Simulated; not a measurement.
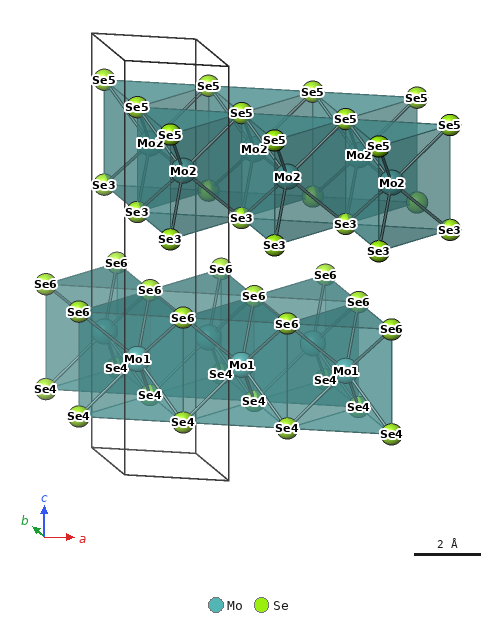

Fig. 1: The structure (polyhedral view of the cell of the calculation, set on other vectors, repeated 3 × 2 × 1, seen slightly off an axis; polyhedra are completed across the faces of the cell; atoms are numbered from 1 in the order of the input).

# What a change does: single-point calculation on MoSe2

System: MoSe2 (P-3m1, 6 atoms in the cell).
Method of run A: DFT PBE+D3(BJ), scalar-relativistic, plane waves, PAW, no spin polarisation.

The structure derives from an entry of the Crystallography Open Database. Text and figures count atoms from 1; the logs count them from 0 in places.

**The input, run A**
```yaml
crystal:
  lattice:
    - [-3.2761977589, 0.0, 0.0]
    - [-1.6380988795, -2.837270487, 0.0]
    - [0.0, 0.0, 13.2317695778]
  atoms:
    - { symbol: Mo, position: [0.3333333333, 0.3333333333, 0.2405530398] }
    - { symbol: Mo, position: [0.6666666667, 0.6666666667, 0.7216591195] }
    - { symbol: Se, position: [0.3333333333, 0.3333333333, 0.5951052236] }
    - { symbol: Se, position: [0.6666666667, 0.6666666667, 0.1139991439] }
    - { symbol: Se, position: [0.3333333333, 0.3333333333, 0.8482130155] }
    - { symbol: Se, position: [0.6666666667, 0.6666666667, 0.3671069358] }
basis:
  ecutwfc: 420
kpoints:
  mp_grid: { grid: [9, 9, 2] }
hamiltonian:
  xc: pbe
  dispersion: d3bj
scf:
  occupations: { method: gaussian, width: 0.05 }
output:
  forces: true
  stress: true
  eigenvalues: true
```

Command:
```bash
dft run input.yaml --threads 2 --pin off --max-ram 5120MiB --backend cpu --events-out ev --progress --plain --runs-dir out
```

Hardware: 2 threads of Intel Xeon (Granite Rapids), 128 GiB of memory available, shared host.

**Output, shortened to warnings, some set-up lines, iterations and results (run A)**
```
Basis set: ecut = 420 eV, 2457 PW (Γ), exchange–correlation on 48×48×180 points (8 copies of the dense FFT grid, shifted against one another)
Symmetry: 12 space group operations
k-points: 24 of 162
Initial density: superposition of atomic densities (neutral atoms: chi_scale 0, normalization atom), corrected by the library's trained network
[...]
SCF iter   1: F=—  HF=-31795.114400 eV  |F-HF|=—  |Δ(HF+E_count)|=         —  Δρ=4.94e-3  dr2=1.62e-2  ethr=1.77e-3  ⟨swp⟩=6.2  Hψ=4727  notcnv=0
SCF iter   2: F=—  HF=-31795.123073 eV  |F-HF|=—  |Δ(HF+E_count)|=   8.67e-3  Δρ=2.81e-3  dr2=3.62e-3  ethr=1.76e-5  ⟨swp⟩=2.0  Hψ=2033  notcnv=0  defer=11
SCF iter   3: F=—  HF=-31795.126024 eV  |F-HF|=—  |Δ(HF+E_count)|=   2.95e-3  Δρ=1.47e-3  dr2=9.85e-4  ethr=3.93e-6  ⟨swp⟩=2.1  Hψ=1623  notcnv=0
SCF iter   4: F=—  HF=-31795.127197 eV  |F-HF|=—  |Δ(HF+E_count)|=   1.17e-3  Δρ=2.37e-4  dr2=2.22e-4  ethr=1.07e-6  ⟨swp⟩=2.0  Hψ=1786  notcnv=0
SCF iter   5: F=—  HF=-31795.127182 eV  |F-HF|=—  |Δ(HF+E_count)|=   1.54e-5  Δρ=9.17e-5  dr2=1.33e-5  ethr=2.42e-7  ⟨swp⟩=2.0  Hψ=1426  notcnv=0
SCF iter   6: F=—  HF=-31795.127199 eV  |F-HF|=—  |Δ(HF+E_count)|=   1.71e-5  Δρ=2.78e-5  dr2=2.83e-6  ethr=1.45e-8  ⟨swp⟩=2.0  Hψ=2289  notcnv=0
SCF iter   7: F=—  HF=-31795.127199 eV  |F-HF|=—  |Δ(HF+E_count)|=   2.59e-7  Δρ=1.26e-5  dr2=4.32e-7  ethr=3.07e-9  ⟨swp⟩=2.0  Hψ=2350  notcnv=0
SCF iter   8: F=-31795.127199 eV  HF=-31795.127199 eV  |F-HF|=2.69e-8  |Δ(HF+E_count)|=   2.53e-7  Δρ=4.02e-6  dr2=3.07e-8  ethr=1.09e-10  ⟨swp⟩=5.1  Hψ=4799  notcnv=0
SCF 1 converged in 8 iterations: F = -31795.127199 eV  dr2 = 3.07e-8
SCF converged after 8 iterations
Free energy (F): -31795.127199 eV
Harris-Foulkes:  -31795.127199 eV  (|F-HF|=2.69e-8)
Internal energy: -31795.127199 eV  (E = F + TS)
E sigma→0 (E₀):  -31795.127199 eV
Fermi energy:    12.583940 eV
--- Per-component energies (eV) ---
  E_band       = -1653.077839
  E_kinetic    = 1360.352279
  E_local      = -12351.332833  (includes V_loc(G=0)·N_el)
  E_nonlocal   = -2095.798040
  E_hartree    = 5850.466070
  E_xc         = -786.356233
  E_vxc        = -854.245922  (∫ρ·V_xc dr)
  E_paw        = -14048.305571  (= ΣΔE_a)
  E_vpaw       = 587.024567  (= ΣTr[D̂ρ^β])
  E_aug_tail   = -0.002278  (compensation charges beyond the density's cutoff)
  E_ewald      = -9721.377792
  E_disp       = -2.772801  (pairwise vdW)
  E_smearing   = -0.000000  (= −TS)
  E_closure    = -0.000000  (closes the sum)
  Σ components = -31795.127199   (vs F -31795.127199, Δ=0.00e0)
--- Forces (eV/Å), atoms counted from 1 ---
  atom   1  Mo     0.00000000     0.00000000    -0.02773587
  atom   2  Mo    -0.00000000    -0.00000000     0.02773587
  atom   3  Se     0.00000000     0.00000000    -0.00461627
  atom   4  Se    -0.00000000    -0.00000000    -0.11822379
  atom   5  Se     0.00000000     0.00000000     0.11822379
  atom   6  Se     0.00000000    -0.00000000     0.00461627
  max |Σ_I F_I| component: 7.81e-18 eV/Å
--- Stress (GPa, compression-positive) ---
        0.011652      -0.000000      -0.000000
       -0.000000       0.011652      -0.000000
       -0.000000      -0.000000      -0.728409
  P = ⅓ Tr σ = -0.2350 GPa (-2.350 kbar)
```

The input of run B differs as follows (lines with − go, lines with + come):
```diff
-    - [0.0, 0.0, 13.2317695778]
+    - [0.0, 0.0, 13.7317695778]
-    - { symbol: Mo, position: [0.3333333333, 0.3333333333, 0.2405530398] }
-    - { symbol: Mo, position: [0.6666666667, 0.6666666667, 0.7216591195] }
-    - { symbol: Se, position: [0.3333333333, 0.3333333333, 0.5951052236] }
-    - { symbol: Se, position: [0.6666666667, 0.6666666667, 0.1139991439] }
-    - { symbol: Se, position: [0.3333333333, 0.3333333333, 0.8482130155] }
-    - { symbol: Se, position: [0.6666666667, 0.6666666667, 0.3671069358] }
+    - { symbol: Mo, position: [0.3333333333, 0.3333333333, 0.2317940435] }
+    - { symbol: Mo, position: [0.6666666667, 0.6666666667, 0.6953821304] }
+    - { symbol: Se, position: [0.3333333333, 0.3333333333, 0.5734363039] }
+    - { symbol: Se, position: [0.6666666667, 0.6666666667, 0.109848217] }
+    - { symbol: Se, position: [0.3333333333, 0.3333333333, 0.8173279569] }
+    - { symbol: Se, position: [0.6666666667, 0.6666666667, 0.3537398699] }
```

What does this change do to the results?

With the same functional and potentials, run B lies 12.0 meV per atom higher. The gap on the mesh goes from 0.99 to 1.06 eV. The volume per atom goes from 20.50 to 21.27 Å³. The number of SCF iterations is the same. The plane waves at Γ go from 2457 to 2541.

**Output, shortened to warnings, some set-up lines, iterations and results (run B)**
```
Basis set: ecut = 420 eV, 2541 PW (Γ), exchange–correlation on 48×48×192 points (8 copies of the dense FFT grid, shifted against one another)
Symmetry: 12 space group operations
k-points: 24 of 162
Initial density: superposition of atomic densities (neutral atoms: chi_scale 0, normalization atom), corrected by the library's trained network
[...]
SCF iter   1: F=—  HF=-31795.044941 eV  |F-HF|=—  |Δ(HF+E_count)|=         —  Δρ=4.98e-3  dr2=3.54e-2  ethr=1.77e-3  ⟨swp⟩=6.7  Hψ=4884  notcnv=0  defer=1
SCF iter   2: F=—  HF=-31795.051394 eV  |F-HF|=—  |Δ(HF+E_count)|=   6.45e-3  Δρ=2.79e-3  dr2=5.22e-3  ethr=3.85e-5  ⟨swp⟩=2.0  Hψ=1954  notcnv=0  defer=32
SCF iter   3: F=—  HF=-31795.053993 eV  |F-HF|=—  |Δ(HF+E_count)|=   2.60e-3  Δρ=1.54e-3  dr2=1.31e-3  ethr=5.67e-6  ⟨swp⟩=2.2  Hψ=1590  notcnv=0
SCF iter   4: F=—  HF=-31795.055255 eV  |F-HF|=—  |Δ(HF+E_count)|=   1.26e-3  Δρ=3.09e-4  dr2=3.38e-4  ethr=1.42e-6  ⟨swp⟩=2.0  Hψ=1765  notcnv=0
SCF iter   5: F=—  HF=-31795.055217 eV  |F-HF|=—  |Δ(HF+E_count)|=   3.80e-5  Δρ=1.29e-4  dr2=3.70e-5  ethr=3.68e-7  ⟨swp⟩=2.2  Hψ=1985  notcnv=0
SCF iter   6: F=—  HF=-31795.055224 eV  |F-HF|=—  |Δ(HF+E_count)|=   6.94e-6  Δρ=5.60e-5  dr2=1.27e-5  ethr=4.02e-8  ⟨swp⟩=2.6  Hψ=2224  notcnv=0
SCF iter   7: F=—  HF=-31795.055225 eV  |F-HF|=—  |Δ(HF+E_count)|=   9.13e-7  Δρ=2.04e-5  dr2=9.23e-7  ethr=1.39e-8  ⟨swp⟩=2.0  Hψ=2350  notcnv=0
SCF iter   8: F=-31795.055227 eV  HF=-31795.055227 eV  |F-HF|=1.20e-7  |Δ(HF+E_count)|=   1.28e-6  Δρ=5.45e-6  dr2=4.48e-8  ethr=1.09e-10  ⟨swp⟩=3.2  Hψ=5221  notcnv=0
SCF 1 converged in 8 iterations: F = -31795.055227 eV  dr2 = 4.48e-8
SCF converged after 8 iterations
Free energy (F): -31795.055227 eV
Harris-Foulkes:  -31795.055227 eV  (|F-HF|=1.20e-7)
Internal energy: -31795.055227 eV  (E = F + TS)
E sigma→0 (E₀):  -31795.055227 eV
Fermi energy:    11.970482 eV
--- Per-component energies (eV) ---
  E_band       = -1709.958667
  E_kinetic    = 1360.216120
  E_local      = -13683.286949  (includes V_loc(G=0)·N_el)
  E_nonlocal   = -2095.825901
  E_hartree    = 6488.003058
  E_xc         = -786.257161
  E_vxc        = -854.095262  (∫ρ·V_xc dr)
  E_paw        = -14048.300038  (= ΣΔE_a)
  E_vpaw       = 587.036087  (= ΣTr[D̂ρ^β])
  E_aug_tail   = -0.002295  (compensation charges beyond the density's cutoff)
  E_ewald      = -9026.911670
  E_disp       = -2.690391  (pairwise vdW)
  E_smearing   = -0.000000  (= −TS)
  E_closure    = -0.000000  (closes the sum)
  Σ components = -31795.055227   (vs F -31795.055227, Δ=0.00e0)
--- Forces (eV/Å), atoms counted from 1 ---
  atom   1  Mo    -0.00000000     0.00000000    -0.02546481
  atom   2  Mo     0.00000000    -0.00000000     0.02546481
  atom   3  Se    -0.00000000     0.00000000    -0.00880779
  atom   4  Se    -0.00000000    -0.00000000    -0.12035094
  atom   5  Se     0.00000000     0.00000000     0.12035094
  atom   6  Se     0.00000000    -0.00000000     0.00880779
  max |Σ_I F_I| component: 6.94e-18 eV/Å
--- Stress (GPa, compression-positive) ---
        0.053316      -0.000000      -0.000000
       -0.000000       0.053316      -0.000000
       -0.000000      -0.000000      -0.715831
  P = ⅓ Tr σ = -0.2031 GPa (-2.031 kbar)
```

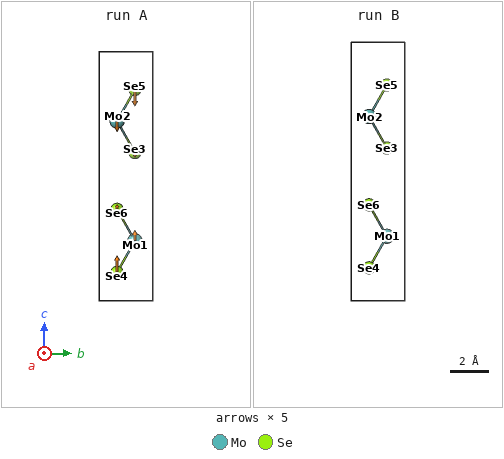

Fig. 2: The two input geometries at one scale (ball-and-stick view of the cell of the calculation, set on other vectors, along the a axis). The orange arrows on the first give the shifts of the atoms relative to the cell, with their mean removed, magnified 5 times. The largest moves relative to the cell, 0.18 Å, are those of Se4 and Se5. Largest moves by element: Se 0.18 Å, Mo 0.12 Å. (The mean shift of all atoms is removed.) The volume changes by +3.8 %, with a = b stay at 3.276 Å, c 13.232 → 13.732 Å (+3.8 %).

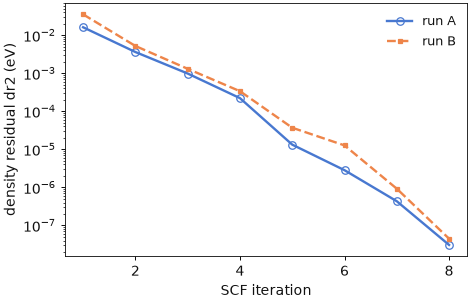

Fig. 3: Convergence of the two runs: density residual dr2 against the SCF iteration. Run A takes 8 iterations in all, and run B takes 8.

**The two runs side by side**

| quantity | run A | run B |
| --- | --- | --- |
| outcome | converged | converged |
| free energy per atom (eV) | −5299.1879 | −5299.1759 |
| gap on the mesh (eV) | 0.99 | 1.06 |
| pressure (GPa) | −0.24 | −0.20 |
| volume per atom (Å³) | 20.50 | 21.27 |
| largest force (eV/Å) | 0.118 | 0.120 |
| SCF iterations | 8 | 8 |
| irreducible k-points | 24 | 24 |
| plane waves at Γ | 2457 | 2541 |
| wall time (shared host) | 2.4 s | 2.4 s |
